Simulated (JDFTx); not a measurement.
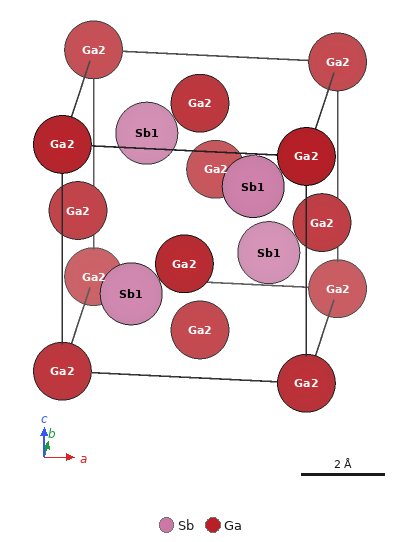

Fig. 1: The input geometry (spheres-only view of the cell 4 times as large as that of the calculation, set on its symmetry axes, seen at an oblique angle; atoms are numbered from 1 in the order of the input).

## Single-point calculation at one volume of an equation of state of GaSb

- system: GaSb (2 atoms in the cell)
- method: Kohn-Sham DFT of a periodic cell, LDA, PseudoDojo-SR-LDA-0.4.1-standard, no spin polarisation (JDFTx 1.7.0 (patched build))

The structure derives from an entry of the Crystallography Open Database. It belongs to a series of runs on one base structure; here: volume scaled by 0.94.

Output
```
*************** JDFTx 1.7.0 (patched build) ***************

Input parsed successfully to the following command list (including defaults):
[... the input with its defaults ...]

---------- Setting up symmetries ----------

Found 48 point-group symmetries of the bravais lattice
Found 24 space-group symmetries with basis
Applied RMS atom displacement 0 bohrs to make symmetries exact.

---------- Initializing the Grid ----------
R =
[            0      5.66267      5.66267  ]
[      5.66267            0      5.66267  ]
[      5.66267      5.66267            0  ]
unit cell volume = 363.156
G =
[   -0.55479    0.55479    0.55479  ]
[    0.55479   -0.55479    0.55479  ]
[    0.55479    0.55479   -0.55479  ]
Minimum fftbox size, Smin = [  68  68  68  ]
Chosen fftbox size, S = [  70  70  70  ]

---------- Initializing tighter grid for wavefunction operations ----------
R =
[            0      5.66267      5.66267  ]
[      5.66267            0      5.66267  ]
[      5.66267      5.66267            0  ]
unit cell volume = 363.156
G =
[   -0.55479    0.55479    0.55479  ]
[    0.55479   -0.55479    0.55479  ]
[    0.55479    0.55479   -0.55479  ]
Minimum fftbox size, Smin = [  48  48  48  ]
Chosen fftbox size, S = [  48  48  48  ]

---------- Exchange Correlation functional ----------
Initalized Slater LDA exchange.
Initalized Perdew-Wang LDA correlation.

---------- Setting up pseudopotentials ----------
Width of ionic core gaussian charges (only for fluid interactions / plotting) set to 0

Reading pseudopotential file 'pseudo/Sb.upf':
  'Sb' pseudopotential, 'SLA  PW   NOGX NOGC' functional
  Generated using ONCVPSP code by D. R. Hamann
  15 valence electrons, 3 orbitals, 6 projectors, 1001 radial grid points, with lMax = 2
    4D    l: 2   occupation: 10.0   eigenvalue: -1.233245
    5S    l: 0   occupation:  2.0   eigenvalue: -0.480876
    5P    l: 1   occupation:  3.0   eigenvalue: -0.183477
  Core radius for overlap checks: 2.05 bohrs.

Reading pseudopotential file 'pseudo/Ga.upf':
  'Ga' pseudopotential, 'SLA  PW   NOGX NOGC' functional
  Generated using ONCVPSP code by D. R. Hamann
  13 valence electrons, 3 orbitals, 6 projectors, 1001 radial grid points, with lMax = 2
    3D    l: 2   occupation: 10.0   eigenvalue: -0.713198
    4S    l: 0   occupation:  2.0   eigenvalue: -0.337001
    4P    l: 1   occupation:  1.0   eigenvalue: -0.100440
  Core radius for overlap checks: 1.84 bohrs.

Initialized 2 species with 2 total atoms.

Folded 1 k-points by 8x8x8 to 512 k-points.

---------- Setting up k-points, bands, fillings ----------
Adding inversion symmetry to k-mesh for non-inversion-symmetric unit cell.
Reduced to 29 k-points under symmetry.
Computing the number of bands and number of electrons
Calculating initial fillings.
nElectrons:  28.000000   nBands: 21   nStates: 29

----- Setting up reduced wavefunction bases (one per k-point) -----
average nbasis = 4721.807 , ideal nbasis = 4721.291

---------- Setting up ewald sum ----------
Optimum gaussian width for ewald sums = 2.571885 bohr.
Real space sum over 1331 unit cells with max indices [  5  5  5  ]
Reciprocal space sum over 2197 terms with max indices [  6  6  6  ]

---------- Allocating electronic variables ----------
Initializing wave functions:  linear combination of atomic orbitals
Note: number of bands (21) exceeds available atomic orbitals (18)
Sb pseudo-atom occupations:   s ( 2 )  p ( 3 )  d ( 10 )
Ga pseudo-atom occupations:   s ( 2 )  p ( 1 )  d ( 10 )
	FillingsUpdate:  mu: +0.333955417  nElectrons: 28.000000
LCAOMinimize: Iter:   0  F: -147.7424628104997453  |grad|_K:  4.036e-04  alpha:  1.000e+00
	FillingsUpdate:  mu: +0.333449751  nElectrons: 28.000000
LCAOMinimize: Iter:   1  F: -147.7430000532443444  |grad|_K:  2.878e-05  alpha:  5.133e-01  linmin: -8.959e-03  cgtest:  3.894e-02
	FillingsUpdate:  mu: +0.333567185  nElectrons: 28.000000
LCAOMinimize: Iter:   2  F: -147.7430048775419777  |grad|_K:  2.092e-06  alpha:  9.068e-01  linmin: -7.691e-03  cgtest:  7.515e-02
LCAOMinimize: Encountered beta<0, resetting CG.
	FillingsUpdate:  mu: +0.333557118  nElectrons: 28.000000
LCAOMinimize: Iter:   3  F: -147.7430048974117938  |grad|_K:  6.414e-07  alpha:  7.100e-01  linmin: -2.299e-05  cgtest:  1.001e-04
	FillingsUpdate:  mu: +0.333556048  nElectrons: 28.000000
LCAOMinimize: Iter:   4  F: -147.7430048991734566  |grad|_K:  4.329e-08  alpha:  6.696e-01  linmin: -9.757e-04  cgtest:  4.885e-03
LCAOMinimize: Converged (|Delta F|<1.000000e-06 for 2 iters).

-------- Electronic minimization -----------
Will mix electronic density at each iteration.
	FillingsUpdate:  mu: +0.333556048  nElectrons: 28.000000
	FillingsUpdate:  mu: +0.324182158  nElectrons: 28.000000
SCF: Cycle:  0   F: -147.780104149714930   dF: -3.710e-02   |Residual|: 4.660e-02   |deigs|: 1.332e-01
	FillingsUpdate:  mu: +0.326883659  nElectrons: 28.000000
SCF: Cycle:  1   F: -147.780940981409145   dF: -8.368e-04   |Residual|: 2.478e-02   |deigs|: 4.983e-03
	FillingsUpdate:  mu: +0.330752430  nElectrons: 28.000000
SCF: Cycle:  2   F: -147.781180804913703   dF: -2.398e-04   |Residual|: 4.575e-03   |deigs|: 2.915e-03
	FillingsUpdate:  mu: +0.331353744  nElectrons: 28.000000
SCF: Cycle:  3   F: -147.781190422085132   dF: -9.617e-06   |Residual|: 1.525e-03   |deigs|: 1.389e-03
	FillingsUpdate:  mu: +0.331627593  nElectrons: 28.000000
SCF: Cycle:  4   F: -147.781192007433475   dF: -1.585e-06   |Residual|: 6.682e-04   |deigs|: 2.450e-04
	FillingsUpdate:  mu: +0.331675905  nElectrons: 28.000000
SCF: Cycle:  5   F: -147.781192374804164   dF: -3.674e-07   |Residual|: 2.762e-04   |deigs|: 1.073e-04
	FillingsUpdate:  mu: +0.331716552  nElectrons: 28.000000
SCF: Cycle:  6   F: -147.781192639117705   dF: -2.643e-07   |Residual|: 4.379e-05   |deigs|: 1.547e-04
	FillingsUpdate:  mu: +0.331716434  nElectrons: 28.000000
SCF: Cycle:  7   F: -147.781192741523995   dF: -1.024e-07   |Residual|: 4.024e-05   |deigs|: 5.197e-05
	FillingsUpdate:  mu: +0.331714697  nElectrons: 28.000000
SCF: Cycle:  8   F: -147.781192780892212   dF: -3.937e-08   |Residual|: 1.807e-05   |deigs|: 4.810e-05
	FillingsUpdate:  mu: +0.331714545  nElectrons: 28.000000
SCF: Cycle:  9   F: -147.781192802902439   dF: -2.201e-08   |Residual|: 7.769e-06   |deigs|: 5.253e-05
	FillingsUpdate:  mu: +0.331715385  nElectrons: 28.000000
SCF: Cycle: 10   F: -147.781192809101441   dF: -6.199e-09   |Residual|: 5.270e-06   |deigs|: 2.821e-04
	FillingsUpdate:  mu: +0.331714950  nElectrons: 28.000000
SCF: Cycle: 11   F: -147.781192813798071   dF: -4.697e-09   |Residual|: 1.277e-06   |deigs|: 1.147e-04
	FillingsUpdate:  mu: +0.331714989  nElectrons: 28.000000
SCF: Cycle: 12   F: -147.781192814973707   dF: -1.176e-09   |Residual|: 9.515e-07   |deigs|: 2.102e-05
	FillingsUpdate:  mu: +0.331715037  nElectrons: 28.000000
SCF: Cycle: 13   F: -147.781192815871151   dF: -8.974e-10   |Residual|: 7.358e-07   |deigs|: 3.998e-05
	FillingsUpdate:  mu: +0.331715020  nElectrons: 28.000000
SCF: Cycle: 14   F: -147.781192816122285   dF: -2.511e-10   |Residual|: 5.580e-07   |deigs|: 2.961e-05
SCF: Converged (|Delta E|<1.000000e-09 for 2 iters).

Setting wave functions to eigenvectors of Hamiltonian

# Stress tensor in Cartesian coordinates [Eh/a0^3]:
[ -5.33181e-05            0            0  ]
[            0 -5.33181e-05            0  ]
[            0            0 -5.33181e-05  ]

# Ionic positions in lattice coordinates:
ion Sb   0.750000000000000   0.750000000000000   0.750000000000000 1
ion Ga   0.000000000000000   0.000000000000000   0.000000000000000 1

# Forces in Cartesian coordinates:
force Sb   0.000000000000000   0.000000000000000  -0.000000000000000 1
force Ga   0.000000000000000  -0.000000000000000   0.000000000000000 1

# Energy components:
   Eewald =      -93.5597565808040912
       EH =       49.2828560095428116
     Eloc =     -138.0943128076294784
      Enl =      -57.2748738042027625
      Exc =      -42.9915096647365260
 Exc_core =       19.3312789853408162
       KE =      115.5251323452014844
-------------------------------------
     Etot =     -147.7811855172877813
       TS =        0.0000072988344916
-------------------------------------
        F =     -147.7811928161222852

IonicMinimize: Iter:   0  F: -147.781192816122285  |grad|_K:  7.040e-36
IonicMinimize: Converged (|grad|_K<1.000000e-04).

#--- Lowdin population analysis ---
# oxidation-state Sb +0.320
# oxidation-state Ga -0.282

Dumping 'run.eigStats' ...
	eMin: -0.733663 at state 20 ( [ +0.000000 +0.500000 +0.500000 ] spin 0 )
	HOMO: +0.325841 at state 0 ( [ +0.000000 +0.000000 +0.000000 ] spin 0 )
	mu  : +0.331715
	LUMO: +0.335864 at state 0 ( [ +0.000000 +0.000000 +0.000000 ] spin 0 )
	eMax: +0.789013 at state 19 ( [ +0.000000 +0.375000 -0.375000 ] spin 0 )
	HOMO-LUMO gap: +0.010023
	Optical gap  : +0.010023 at state 0 ( [ +0.000000 +0.000000 +0.000000 ] spin 0 )
Done!
```

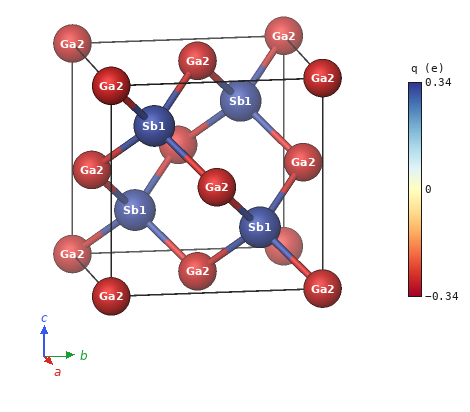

Fig. 2: Löwdin charges, as the colour of each atom (ball-and-stick view of the cell 4 times as large as that of the calculation, set on its symmetry axes, seen slightly off an axis; atoms are numbered from 1 in the order of the input). By element: Sb +0.32 and Ga −0.28 e.

The run was set up as follows.

Input
```
lattice Face-Centered Cubic 11.3253324023
coords-type Lattice
ion Sb     0.7500000000     0.7500000000     0.7500000000 1
ion Ga     0.0000000000     0.0000000000     0.0000000000 1

ion-species pseudo/Sb.upf
ion-species pseudo/Ga.upf
elec-cutoff 42 336
elec-ex-corr lda-PW
kpoint-folding 8 8 8
elec-smearing Fermi 0.0018374661
elec-n-bands 21
electronic-SCF nIterations 100 energyDiffThreshold 1e-09
electronic-minimize nIterations 30 energyDiffThreshold 1e-7
forces-output-coords Cartesian

dump-name run.$VAR
dump End Ecomponents EigStats BandEigs Kpoints Forces Stress
```

Launch command:
```bash
jdftx -c 1 -i GaSb.in -o GaSb.out
```

Key numbers

- outcome: converged
- space group (tolerance 0.01 Å): F-43m (216)
- electrons treated: 28
- free energy: −4021.3311 eV
- Fermi energy: 9.026 eV
- gap on the k-point mesh: 0.27 eV
- pressure: 1.57 GPa
- largest force (length of the vector): under 0.001 eV/Å
- hardware: 1 thread of Arm Neoverse V1, 24 GiB of memory available, shared host
- wall time: 2.8 min
- peak memory: 0.19 GiB
